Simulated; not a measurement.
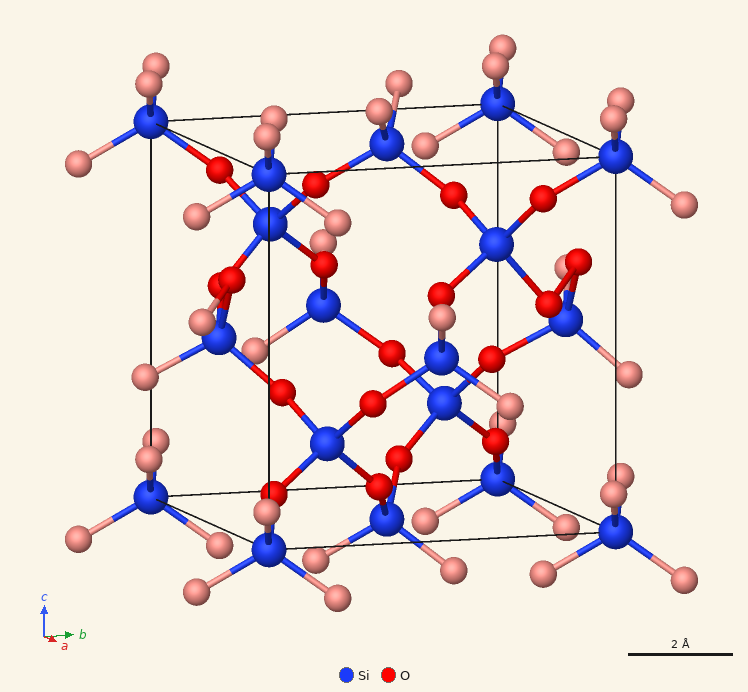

Ball-and-stick representation of a periodic structure, projected slightly off an axis. One simulation cell is framed, with atoms on its boundary repeated. Bonds that leave the box are completed with the atoms at their other ends, in fainter colours. Cell: a = 7.108 Å, b = 7.108 Å, c = 7.372 Å, α = 90.00°, β = 90.00°, γ = 90.00°.

Describe the arrangement of the atoms.

- The solid is Si₈O₁₇.
- Space group: P1, with no symmetry beyond the lattice.
- The cell comprises 1 formula unit: 8 Si, 17 O.

The structure was taken from a structure listed in the Materials Project, repeated into a supercell with a point defect put in. Later steps of the study changed the cell or its atoms. It went into a calculation with the program.

The PBE path search behind this (25 atoms in its input) needed 35 min of wall time on 4 threads of Arm Neoverse V1, with a peak memory of 1.7 GiB. The host was shared with other jobs. The program was a development build.
